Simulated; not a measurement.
Input structure:

```
CELL_PARAMETERS angstrom
6.87585 0.00000 0.00000
0.00000 7.01170 0.00000
0.00000 0.00000 7.01261
ATOMIC_POSITIONS crystal
Si 0.00000 0.00000 0.00000
Si 0.25011 0.80738 0.30720
Si 0.74988 0.69281 0.80720
Si 0.50000 0.00019 0.61455
Si 0.99998 0.50019 0.50000
Si 0.24988 0.30738 0.80734
Si 0.49998 0.50000 0.11455
Si 0.75011 0.19281 0.30734
O 0.31258 0.44221 0.98552
O 0.18741 0.94221 0.12902
O 0.81281 0.05773 0.12936
O 0.93739 0.32207 0.36503
O 0.31281 0.94246 0.48519
O 0.43739 0.67812 0.24952
O 0.43720 0.17825 0.74948
O 0.93720 0.82193 0.86506
O 0.68741 0.05798 0.48552
O 0.18717 0.44246 0.62936
O 0.56260 0.82207 0.74952
O 0.81258 0.55798 0.62902
O 0.56279 0.32193 0.24948
O 0.06260 0.17812 0.86503
O 0.06279 0.67825 0.36506
O 0.68717 0.55773 0.98519
```

> Before looking at a picture, describe the arrangement of atoms.

The compound is SiO₂. Within 0.01 Å the space group is P4_12_12 (No. 92), primitive tetragonal. The cell has 24 atoms, namely 8 Si, 16 O. The coordination shell of Si holds four O in a tetrahedral arrangement at 1.63 Å. Each O atom is coordinated by two Si in a bent arrangement at 1.63 Å. The bonds build a three-dimensional framework.

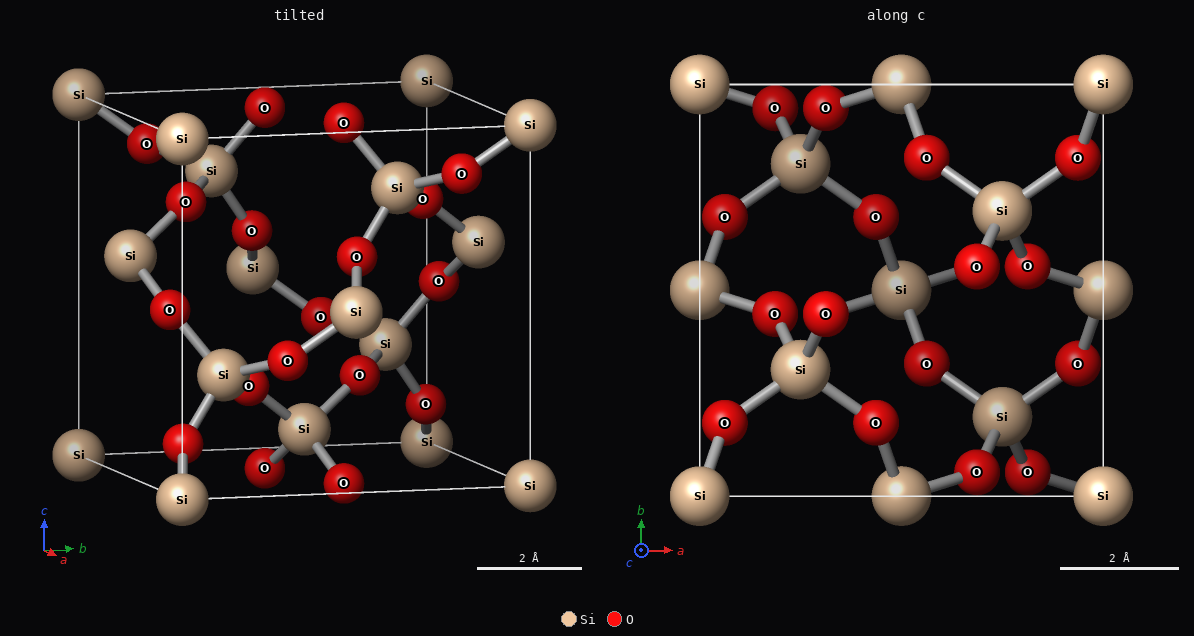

Drawn in the ball-and-stick manner and seen slightly off an axis and along the c axis. One unit cell is outlined, and atoms on its boundary appear in each equivalent place. Colours: silicon light orange, oxygen red.

Its origin is a structure listed in the Materials Project. The atoms were relaxed in a fixed cell with DFT, PBE, plane-wave PAW, scalar-relativistic.

The run behind this (24 atoms in its input) took 2.4 min on 4 threads of Arm Neoverse V1, with a peak memory of 1.4 GiB. Command: `dft run input.yaml --threads 4 --pin off --max-ram 8192MiB --backend cpu --events-out ev --progress --plain --runs-dir out`. The host was shared, so the time is rough. The program was a development build.
